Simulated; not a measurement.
Geometry relaxation of C48NO (part 4 of 5)

C48NO (slab, 50 atoms in the cell); DFT PBE+D3(BJ), scalar-relativistic, plane waves, PAW, spin-polarised; cutoff 420 eV, 3×2×1 k-mesh, Gaussian smearing of 0.05 eV, collinear spins. The structure derives from an entry of the Crystallography Open Database. The input holds or restrains some coordinates. It belongs to a series of runs on one base structure; here: 1 NO a cell, upright, over a hollow C-C-C site.

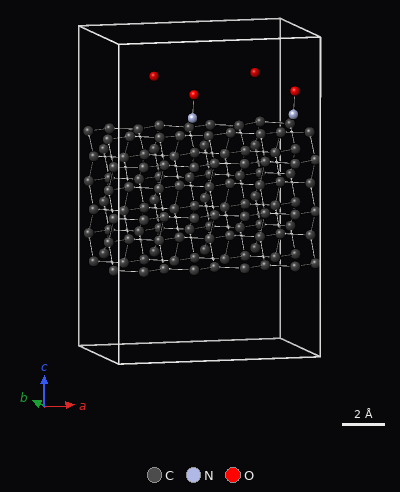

**Figure 1.** The geometry at step 11 of the log (ball-and-stick view of the 2 × 1 repeat of the cell, with the vacuum cut short, seen slightly off an axis).

### Output, continued
```
Levels:          The Fermi level and band energies are counted from a zero that moves with the ramp; work functions are not
--- Per-component energies (eV) ---
  E_band       = -1792.963691
  E_kinetic    = 4674.405471
  E_local      = -207641.264551  (includes V_loc(G=0)·N_el)
  E_nonlocal   = 1379.421406
  E_hartree    = 101603.021431
  E_xc         = -2446.975065
  E_vxc        = -3038.587675  (∫ρ·V_xc dr)
  E_paw        = -5043.393278  (= ΣΔE_a)
  E_vpaw       = -369.176478  (= ΣTr[D̂ρ^β])
  E_aug_tail   = 0.002875  (compensation charges beyond the density's cutoff)
  E_efield     = 0.000770  (sawtooth field / dipole correction)
  E_vefield    = -3.775527  (∫n·V_field dr)
  E_ewald      = 94512.833241
  E_disp       = -7.740327  (pairwise vdW)
  E_smearing   = -0.000000  (= −TS)
  E_closure    = -0.000000  (closes the sum)
  Σ components = -12969.688027   (vs F -12969.688027, Δ=0.00e0)
--- Forces (eV/Å), atoms counted from 1 ---
  atom   1  C      0.00000000     4.01078933     0.95708122
  atom   2  C      0.00000000     4.02181153     0.95268577
  atom   3  C      0.00000000     4.00654740     0.97788660
  atom   4  C      0.00000000     4.03140594     0.93722143
  atom   5  C      0.00377050    -4.01674969     0.96465286
  atom   6  C      0.00647405    -4.02552376     0.93399219
  atom   7  C     -0.00377050    -4.01674969     0.96465286
  atom   8  C     -0.00647405    -4.02552376     0.93399219
  atom   9  C      0.00570544     0.98213431    -0.97181751
  atom  10  C     -0.00085785     0.89492764    -1.03976693
  atom  11  C     -0.00570544     0.98213431    -0.97181751
  atom  12  C      0.00085785     0.89492764    -1.03976693
  atom  13  C      0.00000000    -0.87254757    -1.06669181
  atom  14  C      0.00000000    -0.95131928    -1.02733170
  atom  15  C      0.00000000    -0.94733692    -1.03249533
  atom  16  C      0.00000000    -0.98051975    -0.94863422
  atom  17  C      0.00000000     0.23535122    -0.17452644
  atom  18  C      0.00000000     0.51617704     0.05593952
  atom  19  C      0.00000000     0.36754646     0.18295627
  atom  20  C      0.00000000     0.50758508     0.20431892
  atom  21  C      0.05510694    -0.30605305    -0.03067197
  atom  22  C      0.08249730    -0.49947813     0.13734342
  atom  23  C     -0.05510694    -0.30605305    -0.03067197
  atom  24  C     -0.08249730    -0.49947813     0.13734342
  atom  25  C      0.00658214    -0.00229413    -0.00026975
  atom  26  C     -0.00346197     0.00136054     0.00154909
  atom  27  C     -0.00658214    -0.00229413    -0.00026975
  atom  28  C      0.00346197     0.00136054     0.00154909
  atom  29  C      0.00000000     0.00325204     0.00510570
  atom  30  C      0.00000000     0.00429021    -0.00564405
  atom  31  C      0.00000000     0.00778194    -0.00492551
  atom  32  C      0.00000000    -0.00430031    -0.00720248
  atom  33  C      0.00000000    -0.00599437     0.00199470
  atom  34  C      0.00000000     0.00522344     0.00174923
  atom  35  C      0.00000000     0.00927793     0.00623082
  atom  36  C      0.00000000    -0.00490879    -0.00194472
  atom  37  C      0.00186899     0.00525467    -0.00776953
  atom  38  C     -0.01129619    -0.00507540     0.00629415
  atom  39  C     -0.00186899     0.00525467    -0.00776953
  atom  40  C      0.01129619    -0.00507540     0.00629415
  atom  41  C      0.00340802    -0.00871780    -0.00256425
  atom  42  C     -0.01826239    -0.00925941    -0.00768406
  atom  43  C     -0.00340802    -0.00871780    -0.00256425
  atom  44  C      0.01826239    -0.00925941    -0.00768406
  atom  45  C      0.00000000     0.00644060    -0.00261474
  atom  46  C      0.00000000    -0.00909296     0.01699023
  atom  47  C      0.00000000     0.00637924    -0.00690795
  atom  48  C      0.00000000    -0.01202952    -0.00798513
  atom  49  N      0.00000000     0.03094872     0.01870283
  atom  50  O      0.00000000    -0.00382229     0.00144411
  max |Σ_I F_I| component: 2.13e-5 eV/Å
--- Band table (eV; the first three rows and the last of 8) ---
  k-point 0 ↑: bands = ["-24.3679", "-21.4758", "-20.1238", "-19.2603", "-19.1345", "-18.0557", "-17.9786", "-17.8083", "-17.0307", "-16.9988", "-16.3256", "-16.0009", "-15.8089", "-15.7323", "-15.6552", "-15.6425", "-15.4408", "-14.5565", "-14.4501", "-13.9391", "-13.6970", "-13.4937", "-13.4452", "-13.3813", "-12.9679", "-12.9096", "-12.7035", "-12.6553", "-12.4617", "-12.3967", "-12.3301", "-12.0486", "-11.5861", "-11.3948", "-11.3683", "-11.2564", "-11.2200", "-10.8607", "-9.4604", "-9.4246", "-9.4077", "-9.0557", "-8.9550", "-8.8812", "-8.8794", "-8.7436", "-8.4738", "-7.9923", "-7.9686", "-7.7693", "-7.7239", "-7.6119", "-7.5160", "-7.2635", "-7.1537", "-7.1132", "-6.7152", "-6.6474", "-6.6343", "-6.5326", "-6.4946", "-6.2944", "-6.2204", "-5.9392", "-5.8691", "-5.8478", "-5.5853", "-5.5199", "-5.4802", "-5.2602", "-5.1400", "-5.1250", "-4.9226", "-4.6786", "-4.5740", "-4.5014", "-4.3063", "-4.0460", "-3.9610", "-3.8922", "-3.7388", "-3.7220", "-3.6997", "-3.6446", "-3.5796", "-3.4056", "-3.3575", "-3.2714", "-3.0737", "-2.5191", "-2.4555", "-1.3477", "-1.2681", "-1.1221", "-0.7704", "-0.7411", "-0.6836", "-0.6547", "-0.5067", "-0.4856", "-0.2963", "0.2703", "0.8349", "0.8568", "0.8840", "1.2625", "1.4425", "2.0812", "2.1749", "2.8832", "4.8144", "5.2058", "5.2550", "5.3485", "5.3980", "5.4760", "5.5690", "5.6122", "5.6680", "5.8970", "5.9391", "6.2377", "6.3255", "6.5153", "6.7721", "7.2537", "7.2765", "7.3425", "7.4213", "7.4516", "7.5745", "7.6158", "7.6232", "7.8889", "8.0432", "8.1456", "8.1754", "8.2108", "8.3975", "8.4161", "8.4520", "8.6415", "8.7785", "8.8234", "8.8504", "8.9154", "8.9604", "8.9696", "8.9757", "9.0512", "9.1033", "9.1110"]
  k-point 1 ↑: bands = ["-24.3677", "-20.9612", "-20.8417", "-19.6256", "-19.4894", "-17.5941", "-17.4431", "-16.6594", "-16.5749", "-16.4939", "-16.4540", "-16.4266", "-16.4037", "-15.6092", "-15.4739", "-15.4244", "-15.2830", "-15.1885", "-15.1788", "-15.1028", "-15.0642", "-13.7940", "-13.3364", "-13.2607", "-13.2543", "-12.5986", "-11.7611", "-11.6889", "-11.6797", "-11.6536", "-11.6454", "-11.5013", "-11.3486", "-11.3011", "-11.2589", "-11.2202", "-11.1494", "-10.7450", "-10.7402", "-10.7248", "-10.5926", "-10.5118", "-9.0936", "-9.0584", "-9.0097", "-8.8736", "-7.8450", "-7.7972", "-7.7164", "-7.5132", "-7.5097", "-7.0723", "-7.0716", "-7.0577", "-6.9831", "-6.9656", "-6.7149", "-6.5353", "-6.4729", "-6.4206", "-6.1456", "-5.9689", "-5.8527", "-5.7357", "-5.6831", "-5.5861", "-5.5614", "-5.3342", "-5.3162", "-5.2981", "-5.2690", "-5.2482", "-5.1876", "-5.0430", "-5.0268", "-4.9506", "-4.8932", "-4.4945", "-4.4550", "-4.4262", "-4.2782", "-3.8230", "-3.8145", "-3.7478", "-3.4115", "-2.7909", "-2.7703", "-2.7282", "-2.6712", "-2.2757", "-2.2610", "-1.6554", "-1.6506", "-1.0377", "-0.9354", "-0.8574", "-0.6738", "-0.5543", "-0.5096", "-0.4728", "-0.2308", "0.1696", "0.9002", "1.0838", "1.0878", "1.4081", "1.4376", "1.6536", "2.0640", "2.2753", "4.8624", "4.9673", "5.7454", "5.9430", "6.0196", "6.1410", "6.1987", "6.2257", "6.2491", "6.2819", "6.3687", "6.3900", "6.4588", "6.5195", "6.5876", "6.6939", "6.7149", "6.8195", "7.0441", "7.1145", "7.1393", "7.4211", "7.5023", "7.5750", "7.6466", "7.6583", "7.6665", "7.7355", "7.8801", "8.1189", "8.1591", "8.1736", "8.2735", "8.3974", "8.4125", "8.4788", "8.5374", "8.6601", "8.7112", "8.7988", "8.9280", "9.1186"]
  k-point 2 ↑: bands = ["-24.3663", "-20.9660", "-19.6324", "-19.4405", "-18.7679", "-18.6440", "-18.1408", "-17.5720", "-17.4987", "-17.3712", "-17.2940", "-17.1902", "-16.1675", "-16.0824", "-15.9354", "-15.8416", "-15.4631", "-15.0028", "-14.5340", "-14.1275", "-14.0353", "-13.6731", "-13.0586", "-12.8380", "-12.6090", "-12.4787", "-12.3419", "-11.6188", "-11.5672", "-11.3500", "-11.1664", "-11.1330", "-11.1044", "-10.9634", "-10.7349", "-10.6727", "-10.3812", "-10.1026", "-9.6774", "-9.4519", "-9.3112", "-8.8044", "-8.6502", "-8.5035", "-8.4740", "-8.4371", "-8.3937", "-8.1602", "-8.0814", "-7.9787", "-7.6911", "-7.4523", "-7.4298", "-7.3730", "-7.2250", "-7.2209", "-7.0714", "-7.0262", "-6.8456", "-6.6521", "-6.5272", "-6.3144", "-6.2842", "-6.1889", "-6.1101", "-6.0220", "-5.9893", "-5.7773", "-5.6496", "-5.6142", "-5.4863", "-5.4035", "-5.3836", "-5.2436", "-5.0935", "-5.0579", "-4.9574", "-4.8307", "-4.6971", "-4.3015", "-4.2677", "-4.1546", "-3.7922", "-3.7342", "-3.5944", "-3.4962", "-3.4724", "-3.3932", "-3.3170", "-3.2465", "-3.1524", "-3.0627", "-2.5787", "-1.6628", "-1.4619", "-1.2438", "-1.0066", "-0.6064", "-0.5184", "-0.4875", "-0.4041", "0.2293", "1.0299", "1.1508", "1.2342", "1.6582", "1.9200", "2.1297", "2.3459", "2.9023", "4.7723", "5.0764", "5.2564", "5.8276", "5.8985", "6.1753", "6.5070", "6.9340", "7.0520", "7.1165", "7.2126", "7.2762", "7.3708", "7.5523", "7.6277", "7.6740", "7.7527", "7.8858", "7.8944", "7.9296", "7.9787", "8.2126", "8.2910", "8.3457", "8.3759", "8.4206", "8.4683", "8.5385", "8.5867", "8.6238", "8.7026", "8.8026", "8.8943", "8.9465", "8.9786", "8.9884", "9.0323", "9.0805", "9.1056", "9.1573", "9.2704", "9.3708"]
  k-point 3 ↓: bands = ["-24.1831", "-20.4465", "-20.3237", "-19.1466", "-18.9692", "-18.9182", "-18.8157", "-17.6704", "-17.4818", "-17.1018", "-16.9041", "-15.9915", "-15.9771", "-15.7027", "-15.4756", "-15.1227", "-14.9772", "-14.9140", "-14.8864", "-14.6691", "-14.5989", "-13.9564", "-13.8140", "-13.4575", "-13.3079", "-12.7340", "-12.3240", "-12.2813", "-11.4622", "-11.3858", "-11.2942", "-11.1114", "-10.8022", "-10.7860", "-10.7600", "-10.4348", "-9.5300", "-9.4786", "-9.4024", "-9.1935", "-8.7624", "-8.7529", "-8.6433", "-8.6086", "-8.5884", "-8.5770", "-8.2255", "-8.1115", "-7.8936", "-7.8275", "-7.8050", "-7.7104", "-7.5278", "-7.4463", "-7.1886", "-7.0732", "-6.8744", "-6.7665", "-6.7027", "-6.5244", "-6.4678", "-6.2346", "-6.0593", "-5.9437", "-5.7943", "-5.6663", "-5.6560", "-5.6399", "-5.5912", "-5.5824", "-5.5155", "-5.1200", "-5.1097", "-5.0132", "-4.9325", "-4.9142", "-4.8922", "-4.7654", "-4.7300", "-4.7010", "-4.6383", "-4.5728", "-4.4902", "-4.0610", "-3.9936", "-3.9572", "-3.8457", "-3.6168", "-3.6092", "-3.3937", "-3.2031", "-2.5896", "-2.5751", "-1.1472", "-1.0274", "-0.9738", "-0.8544", "-0.6712", "-0.6419", "-0.5692", "-0.1351", "0.8078", "1.3426", "1.4038", "1.5756", "1.6198", "1.6432", "1.9604", "2.5698", "2.8867", "5.9611", "6.0907", "6.1571", "6.1603", "6.2962", "6.4227", "6.5422", "6.6379", "6.7514", "6.8308", "6.8534", "6.8852", "6.8988", "6.9373", "7.0775", "7.3860", "7.4598", "7.7004", "7.7297", "7.7478", "7.7703", "7.7989", "7.9136", "8.0870", "8.1079", "8.1388", "8.2622", "8.4134", "8.4245", "8.4931", "8.5559", "8.5629", "8.5976", "8.8209", "8.8980", "8.9776", "9.0011", "9.0725", "9.2015", "9.3006", "9.3207", "9.3501"]
--- Relaxed structure (11 steps of the walk, 11 accepted, 0 SCFs on fresh bases) ---
  F+E_penalty+E_count = -12969.68802724 eV   max|allowed force component| = 3.095e-2 eV/Å
  atoms:
    - { symbol: C, position: [0.25, 0.5, 0.31436964] }
    - { symbol: C, position: [0.25, 0.0, 0.31436964] }
    - { symbol: C, position: [0.7500000000000001, 0.5, 0.31436964] }
    - { symbol: C, position: [0.7500000000000001, 0.0, 0.31436964] }
    - { symbol: C, position: [0.5, 0.625, 0.31436964] }
    - { symbol: C, position: [0.5, 0.125, 0.31436964] }
    - { symbol: C, position: [0.0, 0.625, 0.31436964] }
    - { symbol: C, position: [0.0, 0.125, 0.31436964] }
    - { symbol: C, position: [0.5, 0.75, 0.3637865825] }
    - { symbol: C, position: [0.5, 0.25, 0.3637865825] }
    - { symbol: C, position: [0.0, 0.75, 0.3637865825] }
    - { symbol: C, position: [0.0, 0.25, 0.3637865825] }
    - { symbol: C, position: [0.7500000000000001, 0.875, 0.3637865825] }
    - { symbol: C, position: [0.7500000000000001, 0.375, 0.3637865825] }
    - { symbol: C, position: [0.25, 0.875, 0.3637865825] }
    - { symbol: C, position: [0.25, 0.375, 0.3637865825] }
    - { symbol: C, position: [0.7500000000000001, 0.0, 0.4132035249] }
    - { symbol: C, position: [0.7500000000000001, 0.5, 0.4132035249] }
    - { symbol: C, position: [0.25, 0.0, 0.4132035249] }
    - { symbol: C, position: [0.25, 0.5, 0.4132035249] }
    - { symbol: C, position: [0.0, 0.125, 0.4132035249] }
    - { symbol: C, position: [0.0, 0.625, 0.4132035249] }
    - { symbol: C, position: [0.5, 0.125, 0.4132035249] }
    - { symbol: C, position: [0.5, 0.625, 0.4132035249] }
    - { symbol: C, position: [0.00025561674902520136, 0.2517054641250216, 0.4622967942536871] }
    - { symbol: C, position: [0.0009473463771081772, 0.7492257921923489, 0.4627277135376564] }
    - { symbol: C, position: [0.4997443832509748, 0.2517054641250216, 0.4622967942536871] }
    - { symbol: C, position: [0.49905265362289186, 0.7492257921923489, 0.4627277135376564] }
    - { symbol: C, position: [0.25, 0.3757535949083183, 0.4628727845358011] }
    - { symbol: C, position: [0.25, 0.8738726671205661, 0.4627651888560881] }
    - { symbol: C, position: [0.7500000000000001, 0.3754863343712939, 0.4623704607267] }
    - { symbol: C, position: [0.7500000000000001, 0.8732902155566469, 0.46215034117988235] }
    - { symbol: C, position: [0.25, 0.4987608880386677, 0.5148306996232994] }
    - { symbol: C, position: [0.25, 0.006726927734527701, 0.5129899857941369] }
    - { symbol: C, position: [0.7500000000000001, 0.5017334969804532, 0.5135315702310045] }
    - { symbol: C, position: [0.7500000000000001, 0.0022603381906635476, 0.509915440070796] }
    - { symbol: C, position: [0.5012070502967539, 0.6217048701863489, 0.5144049930074771] }
    - { symbol: C, position: [0.500992537535541, 0.12406158425535711, 0.5114761872292117] }
    - { symbol: C, position: [-0.0012070502967539882, 0.6217048701863489, 0.5144049930074771] }
    - { symbol: C, position: [-0.0009925375355409464, 0.12406158425535711, 0.5114761872292117] }
    - { symbol: C, position: [0.49768218218519206, 0.7668003788247579, 0.557346302547129] }
    - { symbol: C, position: [0.5071888090274945, 0.2531173482933091, 0.5594283603183274] }
    - { symbol: C, position: [0.002317817814808039, 0.7668003788247579, 0.557346302547129] }
    - { symbol: C, position: [-0.00718880902749442, 0.2531173482933091, 0.5594283603183274] }
    - { symbol: C, position: [0.7500000000000001, 0.8812475260373567, 0.559192198473535] }
    - { symbol: C, position: [0.7500000000000001, 0.3618446660748385, 0.5571103701518303] }
    - { symbol: C, position: [0.25, 0.8633983737022105, 0.5573893547992758] }
    - { symbol: C, position: [0.25, 0.3534024691357042, 0.5601418782497349] }
    - { symbol: N, position: [0.7500000000000001, 0.04576211981012318, 0.6019293584956336] }
    - { symbol: O, position: [0.7500000000000001, 0.00815377206239472, 0.6478239387786019] }
--- Löwdin populations: 50 sites ---
  site symbol       q [e]    m [muB]
     0      C      3.9844    -0.6991
     1      C      3.9837    -0.7044
     2      C      3.9827    -0.7013
     3      C      3.9831    -0.7051
     4      C      3.9827     0.7049
     5      C      3.9834     0.7063
     6      C      3.9827     0.7049
     7      C      3.9834     0.7063
     8      C      3.9654    -0.0743
     9      C      3.9650    -0.0730
    10      C      3.9654    -0.0743
    11      C      3.9650    -0.0730
    12      C      3.9651     0.0745
    13      C      3.9653     0.0756
    14      C      3.9656     0.0747
    15      C      3.9654     0.0753
    16      C      3.9850    -0.0373
    17      C      3.9840    -0.0303
    18      C      3.9829    -0.0307
    19      C      3.9848    -0.0290
    20      C      3.9854     0.0381
    21      C      3.9841     0.0315
    22      C      3.9854     0.0381
    23      C      3.9841     0.0315
    24      C      3.9850    -0.0128
    25      C      3.9868    -0.0341
    26      C      3.9850    -0.0128
    27      C      3.9868    -0.0341
    28      C      3.9882     0.0362
    29      C      3.9892     0.0314
    30      C      3.9855     0.0403
    31      C      3.9831     0.0187
    32      C      3.9597    -0.0417
    33      C      3.9643    -0.0365
    34      C      3.9694    -0.0332
    35      C      3.9668    -0.0592
    36      C      3.9630     0.0529
    37      C      3.9664     0.0771
    38      C      3.9630     0.0529
    39      C      3.9664     0.0771
    40      C      3.9751    -0.5456
    41      C      3.9953    -0.0960
    42      C      3.9751    -0.5456
    43      C      3.9953    -0.0960
    44      C      3.8955     0.0652
    45      C      3.9490     0.6069
    46      C      4.0091     0.3688
    47      C      3.9865     0.7244
    48      N      4.7864     0.1643
    49      O      6.1527     0.1899
  spilling = 0.005949 (of n_electrons = 203.000000)
```

### File populations.tsv
```
# site	symbol	l	j	q_up	q_dn
# orbitals = lowdin
# n_electrons = 203.000000
# spilling = 0.005949
0	C	0_2S	-	0.479946	0.573211
0	C	1_2P	-	1.162672	1.768544
1	C	0_2S	-	0.478803	0.573351
1	C	1_2P	-	1.160864	1.770676
2	C	0_2S	-	0.479570	0.573220
2	C	1_2P	-	1.161139	1.768762
3	C	0_2S	-	0.478903	0.573424
3	C	1_2P	-	1.160130	1.770676
4	C	0_2S	-	0.573531	0.479189
4	C	1_2P	-	1.770273	1.159711
5	C	0_2S	-	0.573582	0.478883
5	C	1_2P	-	1.771270	1.159636
6	C	0_2S	-	0.573531	0.479189
6	C	1_2P	-	1.770273	1.159711
7	C	0_2S	-	0.573582	0.478883
7	C	1_2P	-	1.771270	1.159636
8	C	0_2S	-	0.468619	0.482389
8	C	1_2P	-	1.476911	1.537450
9	C	0_2S	-	0.468644	0.482215
9	C	1_2P	-	1.477351	1.536756
10	C	0_2S	-	0.468619	0.482389
10	C	1_2P	-	1.476911	1.537450
11	C	0_2S	-	0.468644	0.482215
11	C	1_2P	-	1.477351	1.536756
12	C	0_2S	-	0.482191	0.468602
12	C	1_2P	-	1.537607	1.476657
13	C	0_2S	-	0.482418	0.468551
13	C	1_2P	-	1.538030	1.476290
14	C	0_2S	-	0.482450	0.468624
14	C	1_2P	-	1.537691	1.476794
15	C	0_2S	-	0.482307	0.468349
15	C	1_2P	-	1.538044	1.476678
16	C	0_2S	-	0.471060	0.477328
16	C	1_2P	-	1.502790	1.533773
17	C	0_2S	-	0.471221	0.476101
17	C	1_2P	-	1.505631	1.531039
18	C	0_2S	-	0.472631	0.477897
18	C	1_2P	-	1.503457	1.528924
19	C	0_2S	-	0.472648	0.477122
19	C	1_2P	-	1.505232	1.529772
20	C	0_2S	-	0.477723	0.471416
20	C	1_2P	-	1.534044	1.502259
21	C	0_2S	-	0.477022	0.471838
21	C	1_2P	-	1.530779	1.504468
22	C	0_2S	-	0.477723	0.471416
```

Time and hardware: the PBE+D3(BJ) relaxation behind this (50 atoms in its input) needed 3 min of wall time on 4 threads of AMD EPYC 9R45 (Zen 5), with a peak memory of 3.1 GiB. The command was `dft run input.yaml --threads 4 --pin off --max-ram 12288MiB --backend cpu --events-out ev --progress --plain --runs-dir out`. The host was shared, and the program was a development build.
